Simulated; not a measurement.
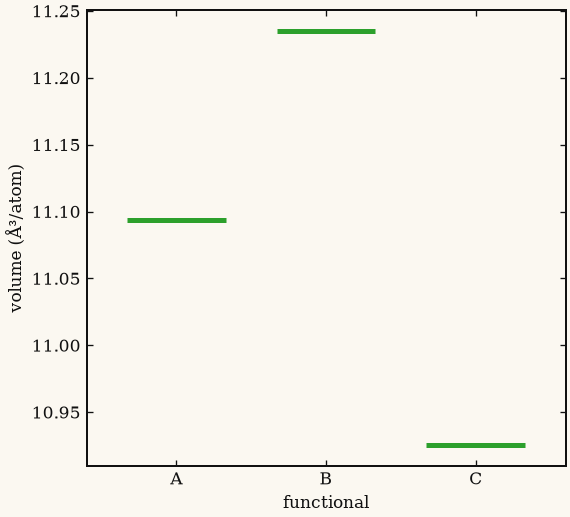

The plot gives the computed volume by functional for WO₂, space group P4_2/mnm (No. 136). The labels are replaced by letters. In alphabetical order the cases are: PBE; PBE+D3(BJ); PBEsol.

The cell holds 6 atoms.

Computed with an electronic-structure code: volume and cell lengths of one structure relaxed by several density functionals; plane waves with PAW datasets, Γ-centred k mesh. All runs: no spin polarisation.

- occupations: Gaussian
- smearing width: 0.1 eV

The space group named is that of the starting cell.

> Which letter stands for which functional?

A: PBE+D3(BJ) (11.1 Å³/atom); B: PBE (11.2 Å³/atom); C: PBEsol (10.9 Å³/atom).

Limits of the calculation: no spin polarisation, a magnetic state may lie lower.

Cost: 3 of the runs behind this (inputs of 6 atoms) needed 89 s to 2.3 min of wall time each, on one thread of Arm Neoverse V1. The hosts were shared with other jobs. The program was a development build.
